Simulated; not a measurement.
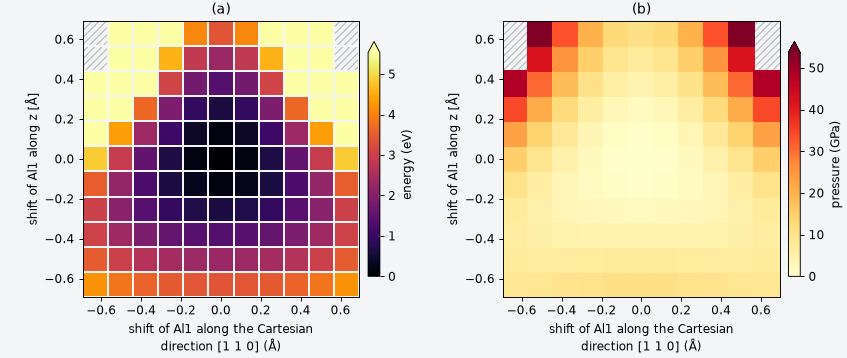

AlN (F-43m, No. 216; 8 atoms in the cell). 
- One atom moved over a plane, all else fixed (x, y and z along the cube axes).
- Coordinates scanned: (1) shift of Al1 along the Cartesian direction [1 1 0]; (2) shift of Al1 along z.
- Nothing is relaxed (all other atoms fixed).
- Grid: 11 × 11 points; 59 points were computed and 58 follow by symmetry. At 4 points there is no value (left out of the scan, as a rule where atoms come close).
- Points are written as (first, second).
- Energies: eV per cell, counted from the lowest grid point.
- The band gap closes in part of the range.
- Method: DFT PBE, scalar-relativistic, plane waves, PAW. Settings: cutoff 420 eV, k-mesh 6×6×6, gaussian smearing 0.05 eV, no spin polarisation.

Panel (a) is the energy; panel (b) is the computed pressure, in GPa.

Drawn: one coloured cell a grid point, one colour for all values above the top of the scale, hatched blanks where no value was computed.

Q: How does the pressure vary over the map, and what is it at the lowest grid point?

A: Leaving out the highest fifth of the energies, it runs from 0.0 GPa at (0.000 Å, 0.000 Å) to 15.1 GPa at (−0.252 Å, 0.504 Å). At the lowest grid point, (0.000 Å, 0.000 Å), it is 0.0 GPa.

PAW datasets: the set soft_1.

Run time: the run behind this (8 atoms in its input) took 13 min on 2 threads of Arm Neoverse N1. Command: `dft run input.yaml --threads 2 --pin off --max-ram 4096MiB --backend cpu --events-out ev --progress --plain --runs-dir out`. The host was shared, and the program was a development build.
